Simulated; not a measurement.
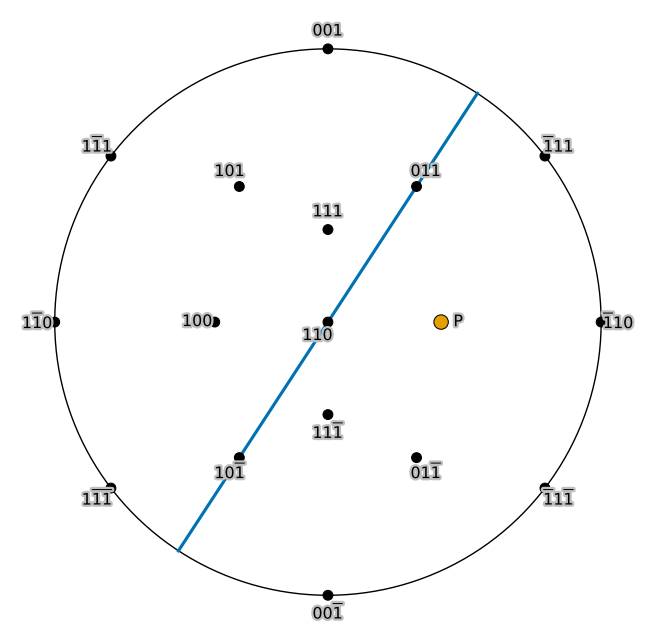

For Rb, the input geometry of an electronic-structure calculation (not necessarily at equilibrium): stereographic projection of plane normals (upper hemisphere) centred on (1 1 0). The drawing is computed from the coordinates (standard cell, symmetry found to 0.002 Å).

a = 5.909 Å, b = 5.909 Å, c = 5.462 Å, α = 90.00°, β = 90.00°, γ = 90.00°.

Q: Index the pole marked P.

A: P is (0 1 0), 45.0° from the centre.

Q: Which zone does the coloured great circle trace?

A: The zone [1 −1 1]: its poles satisfy h − k + l = 0.

Q: What is the angle between the normals of (1 1 −1) and (0 0 1), and what are their d_hkl = 1/|g|?

A: 127.4°; d = 3.319 Å and 5.462 Å.

Time and hardware: the PBEsol single point behind this (16 atoms in its input) took 12 s on 4 threads (processor not recorded). The program was a development build.
